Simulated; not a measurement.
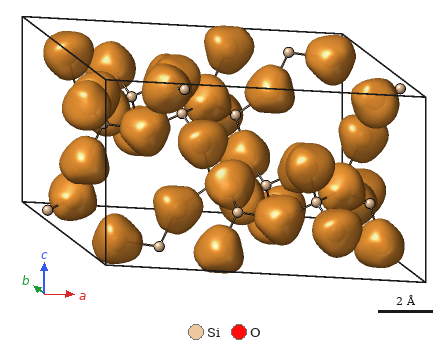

*SiO2. Isosurface of the electron localisation function at 0.7 (orange), seen slightly off an axis. Core shells and regions of very low density are left out. Sticks mark near contacts.*

Space group R-3; a cell that goes back to a database of computed crystals (as listed there, or changed since), not necessarily the ambient phase.

Level of theory: DFT LDA, scalar-relativistic, plane waves, PAW.

Core electrons are frozen (PAW), and the valence fields are smoothed inside the atomic spheres.

Question: Where are the electrons localised?

Answer: At this value the surface marks out 36 regions on O in which the atom's valence shell and bonds are merged, counted in one cell of 54 atoms. Regions shared between cells count once. Profiles from the grid: Si–O (1.60 Å): the ELF peaks at about 0.85 between the atoms: a short, strongly polar bond.

Question: Does the calculation give a band gap?

Answer: It is gapped, with a Kohn–Sham gap of 5.7 eV at the computed k-points (the band edges may lie off the mesh, which would make the gap smaller).

The LDA single point behind this (18 atoms in its input) took 45 s on 4 threads of Intel Xeon 6975P-C (Granite Rapids), with a peak memory of 2.4 GiB. The command was `dft run input.yaml --threads 4 --pin off --max-ram 10240MiB --backend cpu --events-out ev --progress --plain --runs-dir out`. The host was shared with other jobs. The program was a development build.
